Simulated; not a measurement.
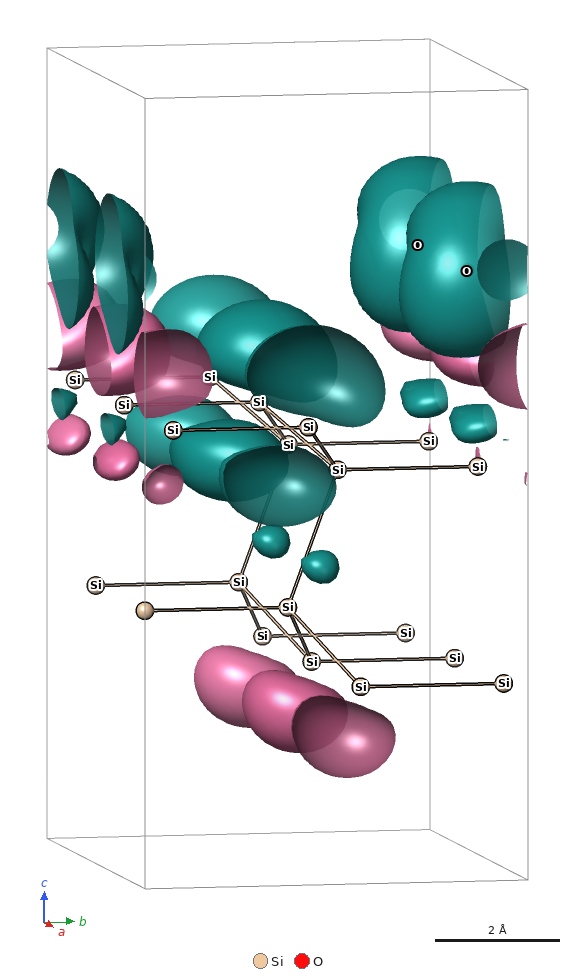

*Si₈O (slab). Isosurfaces of the spin density at +0.01 (teal) and −0.01 e/Å³ (pink), seen slightly off an axis. Sticks mark near contacts.*

A point of a scan over the structure, not its minimum; not relaxed (largest force 1.9 eV/Å); PAW files of the earlier set (soft_1); spin-polarised.

Theory: DFT PBE+D3(BJ), scalar-relativistic, plane waves, PAW.

Core electrons are frozen (PAW), and the valence fields are smoothed inside the atomic spheres.

### Describe the spin distribution.

The largest spin moments sit on O: +1.3 μB in one cell of 9 atoms, with smaller moments on other sites: Si (up to +0.07 μB): a single local moment. The cell of the calculation (9 atoms) carries 1.5 μB of net spin moment.

The PBE+D3(BJ) single point behind this (9 atoms in its input) needed 2.7 min of wall time on one thread of Arm Neoverse V1, with a peak memory of 0.75 GiB. The host was shared, and the program was a development build.
